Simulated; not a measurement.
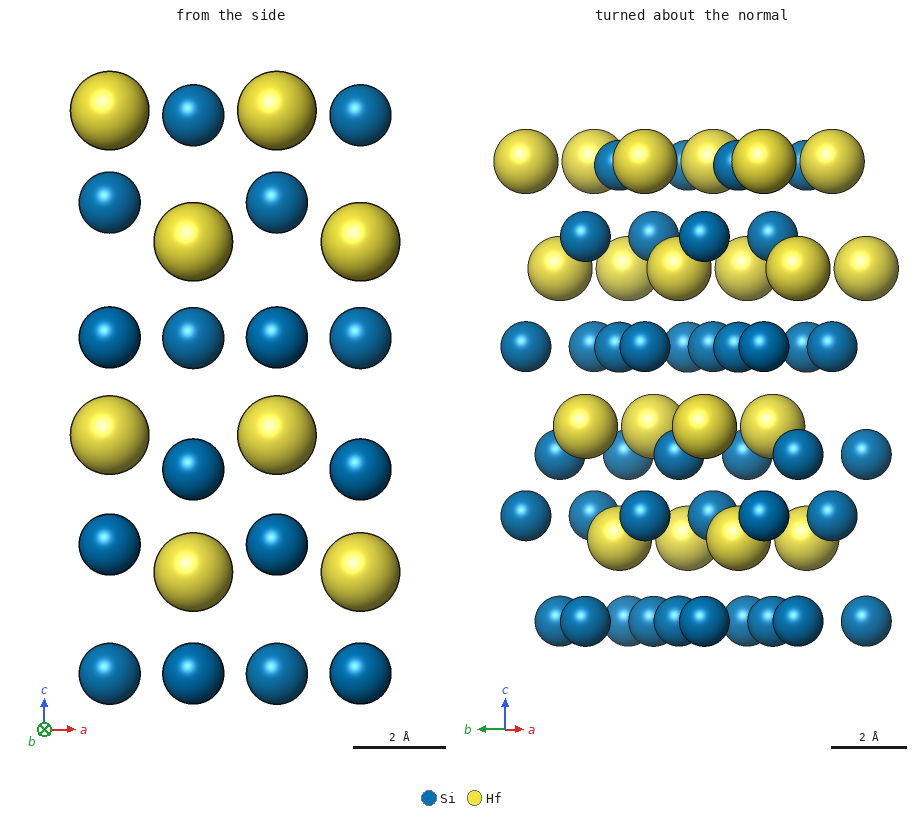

A spheres-only picture of a periodic slab, seen from the side and turned about the normal. The surface normal points up in side views; the vacuum is left out. 2×2 cells are drawn in the plane, with atoms at the edges repeated.

The cell holds 4 Hf, 8 Si. The slab was cut from bulk HfSi2 (Cmcm).

How is each face terminated?

Answer. The top face ends in Hf and Si, the bottom face in Si. The faces differ, so the slab can carry a dipole.

What height do the atoms span?

Answer. About 12 Å from the lowest to the highest atom.

What is the order of the atomic planes, starting from the top?

Answer. Nine planes: HfSi / Si / Hf / Si / Hf / Si / Si / Hf / Si.

Give the Miller indices of the face.

Answer. (0 1 0).

Theory: DFT PBE, scalar-relativistic, plane waves, PAW. Numerical settings: wavefunction cutoff 420 eV, a 10×10×1 grid in reciprocal space, Gaussian smearing of 0.1 eV, no spin polarisation.

Give the work function of each face.

Answer. 3.68 eV at the top and 5.25 eV at the bottom.

The starting point was a structure based on an entry of the Crystallography Open Database, from which, or from its relaxed cell, a slab was cut. The atoms were relaxed in a fixed cell with DFT PBE, scalar-relativistic, plane waves, PAW.

The PBE relaxation behind this (12 atoms in its input) took 13 min of wall time on one thread of Intel Xeon 6975P-C (Granite Rapids), with a peak memory of 1.1 GiB. The command was `dft run input.yaml --threads 1 --pin off --max-ram 2560MiB --backend cpu --events-out ev --progress --plain --runs-dir out`. The host was shared, so the time is rough. The program was a development build.
